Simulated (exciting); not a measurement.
Input file:

```
<input>
  <title>Al</title>
  <structure speciespath="./" tshift="false">
    <crystal scale="1">
      <basevect>-3.006967528486 3.006967528486 3.006967528486</basevect>
      <basevect>3.006967528486 -3.006967528486 3.006967528486</basevect>
      <basevect>3.006967528486 3.006967528486 -3.006967528486</basevect>
    </crystal>
    <species speciesfile="Al.xml" rmt="2">
      <atom coord="0.000000000000 0.000000000000 0.000000000000"/>
    </species>
  </structure>
  <groundstate do="fromscratch" ngridk="12 12 12" rgkmax="7.5" gmaxvr="14" lmaxapw="10" lmaxmat="10" lmaxvr="8" xctype="GGA_PBE_SOL" stype="Fermi Dirac" swidth="0.00183747" nempty="8" ValenceRelativity="iora*" epsengy="1e-05" epspot="1e-05" maxscl="60" tforce="true" outputlevel="normal"/>
  <properties>
    <chargedensityplot>
      <plot3d>
        <box grid="14 14 14">
          <origin coord="0 0 0"/>
          <point coord="1 0 0"/>
          <point coord="0 1 0"/>
          <point coord="0 0 1"/>
        </box>
      </plot3d>
    </chargedensityplot>
    <elfplot>
      <plot3d>
        <box grid="14 14 14">
          <origin coord="0 0 0"/>
          <point coord="1 0 0"/>
          <point coord="0 1 0"/>
          <point coord="0 0 1"/>
        </box>
      </plot3d>
    </elfplot>
    <exccplot>
      <plot3d>
        <box grid="14 14 14">
          <origin coord="0 0 0"/>
          <point coord="1 0 0"/>
          <point coord="0 1 0"/>
          <point coord="0 0 1"/>
        </box>
      </plot3d>
    </exccplot>
  </properties>
</input>
```

Run with:

```sh
OMP_NUM_THREADS=1 exciting_smp
```

Below, planes, directions and counts refer to the conventional cell (a = 3.18 Å, b = 3.18 Å, c = 3.18 Å, α = 90.00°, β = 90.00°, γ = 90.00°).

Space group Im-3m; a cell that goes back to a database of computed crystals (as listed there, or changed since), not necessarily the ambient phase.

The calculation used Kohn-Sham DFT of a periodic cell, PBEsol, all-electron LAPW+lo, shipped species files in exciting.

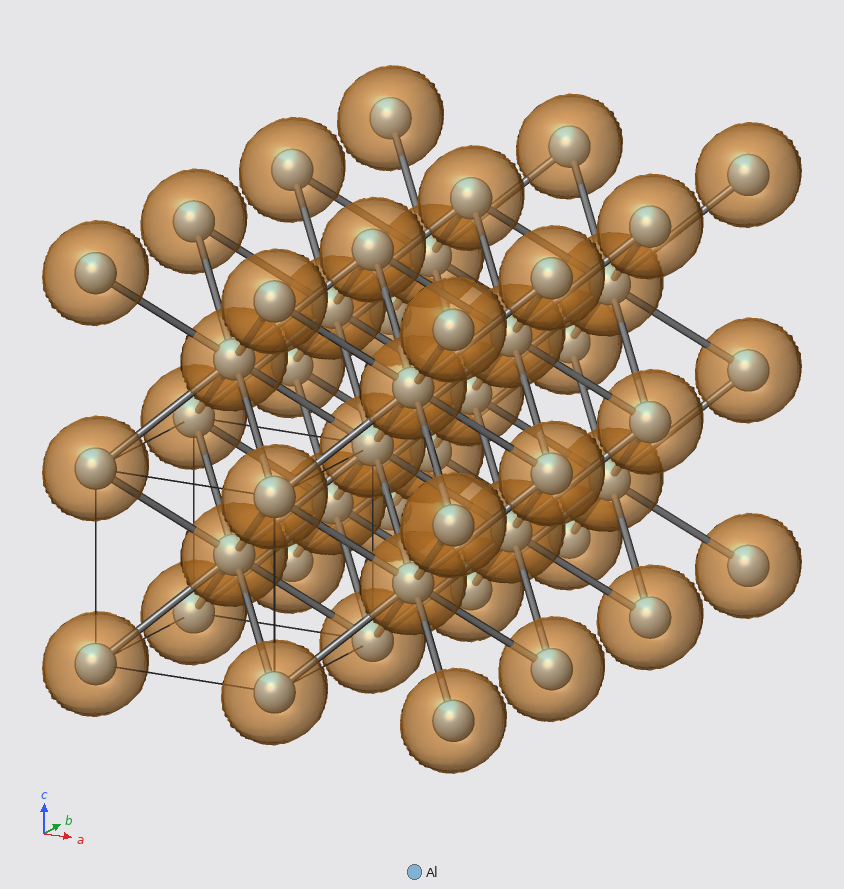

Al. Isosurface of the electron density at 0.3 e/Å³ (orange), seen at an oblique angle. Sticks mark near contacts.

The calculation treats all electrons.

Q: How is the density connected at this value?

A: At this value the density breaks into separate islands. It bridges none of the near contacts. It is pinched off along the sampled Al–Al (2.76 Å) contacts. On the grid the lowest density along these lines, outside the cores, is 0.22 e/Å³ (Al–Al, 2.76 Å).

Time and hardware: the PBEsol single point behind this needed 22 s of wall time on one thread of Arm Neoverse V1. The host was shared with other jobs.
